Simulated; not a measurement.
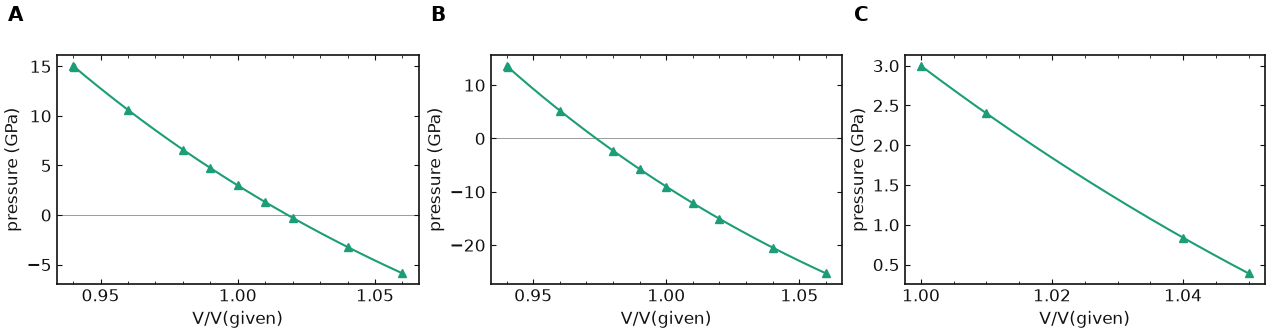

Each panel shows the pressure against V/V(given) for one of these solids: Cd, P6_3/mmc (No. 194), 21.6 Å³/atom; Re, Fm-3m (No. 225), 15.4 Å³/atom; YN, Fm-3m (No. 225), 14.5 Å³/atom.

Calculation: periodic Kohn-Sham DFT of a crystal at fixed atoms, scaled to the stated factor times the given cell; pressure positive in compression, energy less spherical unpolarised free atoms. Level: PBE.

Match the panels to the solids.

Answer. A is YN (pressure from −5.9 GPa to 15.1 GPa); B is Re (pressure from −25.3 GPa to 13.6 GPa); C is Cd (pressure from 0.390 GPa to 2.998 GPa).

For Cd, limits of the calculation: field gradient without spin-orbit coupling on heavy atoms; no gap: field gradients move with the k mesh; the volumes run don't bracket the minimum of the energy, so any equilibrium value is extrapolated; shape and atomic fractions are frozen while scaling, which makes layered, chain and framework solids too stiff.

For Re, limits of the calculation: no spin-orbit coupling on heavy atoms.

For YN, limits of the calculation: small gap, it may come from the mesh.

Timing: 23 timed runs behind this took 4 to 12 s of wall time each (median 8.1 s), on one thread of Arm Neoverse V1 or Arm Neoverse V2. Launch command: `dft run input.yaml --threads 1 --pin off --max-ram 3072MiB --backend cpu --events-out ev --progress --plain --runs-dir out`. The hosts were shared with other jobs. The program was a development build.
